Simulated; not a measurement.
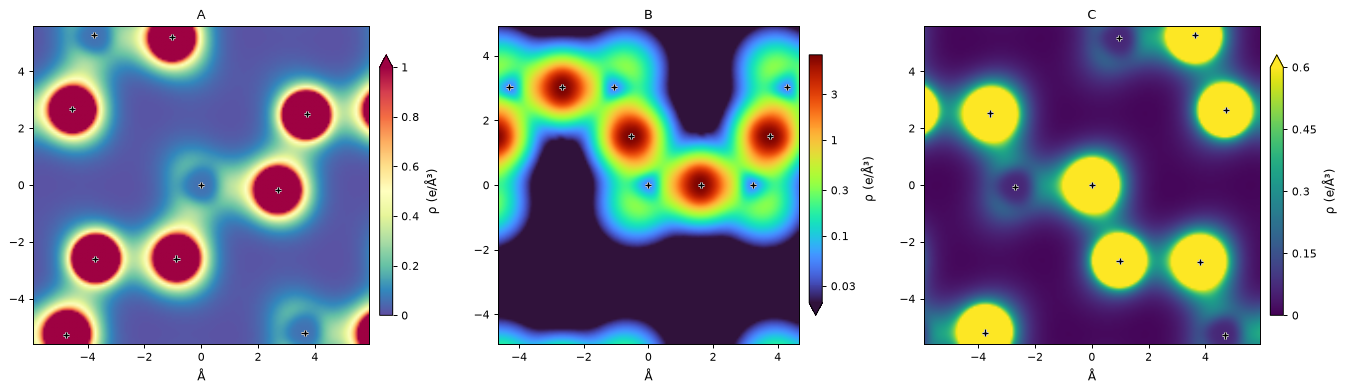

The valence charge density (pseudo) of 3 systems, each on a plane through atoms (crosses mark nuclei in the plane).

Computed with DFT PBE, scalar-relativistic, plane waves, PAW.

System 1: SiO$_{2}$, the (100) plane of the conventional cell. Space group Imma; a structure from a database of computed crystals, not necessarily the ambient phase; changed on purpose from its base cell (volume × 0.91, shape and atoms relaxed).

```cif
data_structure
_symmetry_space_group_name_H-M 'P 1'
_symmetry_Int_Tables_number 1
_cell_length_a 5.2901
_cell_length_b 8.5981
_cell_length_c 9.1285
_cell_angle_alpha 90.000
_cell_angle_beta 90.000
_cell_angle_gamma 90.000
_cell_volume 415.21
loop_
_atom_site_label
_atom_site_type_symbol
_atom_site_fract_x
_atom_site_fract_y
_atom_site_fract_z
_atom_site_occupancy
Si1 Si 0.00000 0.06202 0.83379 1
Si2 Si 0.50000 0.56202 0.33379 1
Si3 Si 0.00000 0.56202 0.16621 1
Si4 Si 0.50000 0.06202 0.66621 1
Si5 Si 0.00000 0.93798 0.16621 1
Si6 Si 0.50000 0.43798 0.66621 1
Si7 Si 0.00000 0.43798 0.83379 1
Si8 Si 0.50000 0.93798 0.33379 1
O1 O 0.00000 0.25000 0.83466 1
O2 O 0.50000 0.75000 0.33466 1
O3 O 0.00000 0.75000 0.16534 1
O4 O 0.50000 0.25000 0.66534 1
O5 O 0.25000 0.49737 0.25000 1
O6 O 0.75000 0.99737 0.75000 1
O7 O 0.75000 0.00263 0.25000 1
O8 O 0.25000 0.50263 0.75000 1
O9 O 0.25000 0.00263 0.25000 1
O10 O 0.75000 0.50263 0.75000 1
O11 O 0.75000 0.49737 0.25000 1
O12 O 0.25000 0.99737 0.75000 1
O13 O 0.00000 0.00000 0.00000 1
O14 O 0.50000 0.50000 0.50000 1
O15 O 0.00000 0.50000 0.00000 1
O16 O 0.50000 0.00000 0.50000 1
```

System 2: Al$_{8}$In$_{8}$SnSb$_{15}$ (cell with a defect), the (001) plane of the calculation cell. The program warned that a starting moment wasn't kept; spin-polarised, but the moments vanished.

```
Al In Sn Sb
1.0
     0.00000   -9.07664    6.43071
    -9.07664    0.00000   -6.43071
     9.07664    0.00000   -6.43071
Al In Sn Sb
8 8 1 15
Direct
  0.50064 0.49966 0.00043
  0.99936 0.74978 0.24901
  0.49988 0.74886 0.74886
  0.50325 0.25212 0.25212
  0.00012 0.49898 0.49898
  0.99675 0.99887 0.99887
  0.50064 0.00043 0.49966
  0.99936 0.24901 0.74978
  0.25000 0.99228 0.75370
  0.74770 0.24956 0.99960
  0.25000 0.24653 0.49823
  0.25000 0.75370 0.99228
  0.74770 0.99960 0.24956
  0.75230 0.50191 0.75186
  0.25000 0.49823 0.24653
  0.75230 0.75186 0.50191
  0.25000 0.01885 0.01885
  0.75169 0.25957 0.25957
  0.25000 0.25615 0.76057
  0.25000 0.76057 0.25615
  0.75000 0.00895 0.50895
  0.75000 0.50895 0.00895
  0.25000 0.50835 0.50835
  0.74831 0.75787 0.75787
  0.49967 0.98987 0.73981
  0.99689 0.24124 0.99032
  0.50311 0.24343 0.49435
  0.49967 0.73981 0.98987
  0.99689 0.99032 0.24124
  0.00033 0.49014 0.74020
  0.50311 0.49435 0.24343
  0.00033 0.74020 0.49014
```

System 3: Al$_{8}$In$_{8}$Sb$_{15}$ (cell with a defect), the (11̄0) plane of the calculation cell. The program warned that a starting moment wasn't kept; spin-polarised, but the moments vanished.

```cif
data_structure
_symmetry_space_group_name_H-M 'P 1'
_symmetry_Int_Tables_number 1
_cell_length_a 11.1238
_cell_length_b 11.1238
_cell_length_c 11.1238
_cell_angle_alpha 109.366
_cell_angle_beta 109.524
_cell_angle_gamma 109.524
_cell_volume 1059.59
loop_
_atom_site_label
_atom_site_type_symbol
_atom_site_fract_x
_atom_site_fract_y
_atom_site_fract_z
_atom_site_occupancy
Al1 Al 0.49312 0.49454 0.98962 1
Al2 Al 0.00688 0.74651 0.25143 1
Al3 Al 0.50059 0.75002 0.75002 1
Al4 Al 0.54705 0.29056 0.29056 1
Al5 Al 0.99941 0.49942 0.49942 1
Al6 Al 0.95295 0.99351 0.99351 1
Al7 Al 0.49312 0.98962 0.49454 1
Al8 Al 0.00688 0.25143 0.74651 1
In1 In 0.25000 0.98653 0.80813 1
In2 In 0.73972 0.24220 0.98537 1
In3 In 0.25000 0.24971 0.50529 1
In4 In 0.25000 0.80813 0.98653 1
In5 In 0.73972 0.98537 0.24220 1
In6 In 0.76028 0.49565 0.75248 1
In7 In 0.25000 0.50529 0.24971 1
In8 In 0.76028 0.75248 0.49565 1
Sb1 Sb 0.75729 0.25229 0.25229 1
Sb2 Sb 0.25000 0.23791 0.76046 1
Sb3 Sb 0.25000 0.76046 0.23791 1
Sb4 Sb 0.75000 0.00976 0.50976 1
Sb5 Sb 0.75000 0.50976 0.00976 1
Sb6 Sb 0.25000 0.50745 0.50745 1
Sb7 Sb 0.74271 0.74499 0.74499 1
Sb8 Sb 0.48406 0.98275 0.73507 1
Sb9 Sb 0.00111 0.24337 0.98779 1
Sb10 Sb 0.49889 0.23667 0.49225 1
Sb11 Sb 0.48406 0.73507 0.98275 1
Sb12 Sb 0.00111 0.98779 0.24337 1
Sb13 Sb 0.01594 0.50101 0.74868 1
Sb14 Sb 0.49889 0.49225 0.23667 1
Sb15 Sb 0.01594 0.74868 0.50101 1
```

### Which map belongs to which system?

Panel A is system 3, Al$_{8}$In$_{8}$Sb$_{15}$: the plane holds Al, In and Sb. In–Sb (2.84 Å): ρ is about 0.35 e/Å³ halfway. Panel B is system 1, SiO$_{2}$: the plane holds Si and O. Si–O (1.62 Å): ρ is about 1.2 e/Å³ halfway. Panel C is system 2, Al$_{8}$In$_{8}$SnSb$_{15}$: the plane holds Al, In, Sn and Sb. Al–Sn (2.68 Å): the density is about 0.38 e/Å³ at the midpoint.

Wall time of the runs: PBE fixed-volume relaxation (12 atoms), 2.2 min on 2 threads; PBE relaxation (2 runs, 31 to 32 atoms), 4.1 to 7.9 min each on 4 threads. They ran on Arm Neoverse V1. Launch command of the longest: `dft run input.yaml --threads 4 --pin off --max-ram 10240MiB --backend cpu --events-out ev --progress --plain --runs-dir out`. The times give a sense of scale, and aren't a controlled comparison. The hosts were shared, and the program was a development build.
